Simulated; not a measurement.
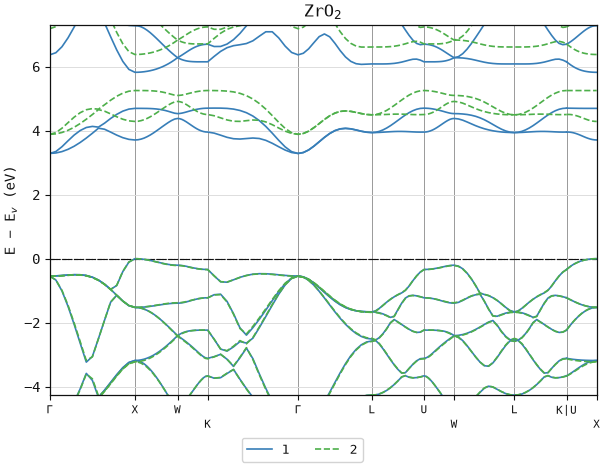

Band structures of fluorite-type ZrO2, space group Fm-3m, 3 atoms in the primitive cell (cubic a = 5.090 Å), by two methods on the same cell. Each is counted from its own valence-band top.

**Which curve is which? The methods: r2SCAN, PBEsol.**

1 is PBEsol; 2 is r2SCAN. PBEsol gives a gap of 3.29 eV along the path and r2SCAN gives a gap of 3.88 eV along the path.

Settings. PBEsol: built-in PAW, no spin polarisation, no spin-orbit coupling, 9×9×9 k mesh, 420 eV cutoff, Fermi-Dirac smearing of 0.05 eV. r2SCAN: built-in PAW, no spin polarisation, no spin-orbit coupling, 9×9×9 k mesh, 500 eV cutoff, Fermi-Dirac smearing of 0.05 eV.

The cell is at −4 GPa in PBEsol and −0 GPa in r2SCAN. The PAW data sets were made with another functional. LDA, GGA and most meta-GGA functionals understate gaps. The usual form of ZrO2 is monoclinic (baddeleyite).

Wall time of the runs with 3 atoms in the input: PBEsol band structure, 1.8 s on 2 threads of AMD EPYC 7R43 (Zen 3); r2SCAN band structure, 3.5 s on 2 threads of Arm Neoverse V1. This isn't a like-for-like benchmark. The hosts were shared, so the times are rough. The program was a development build.
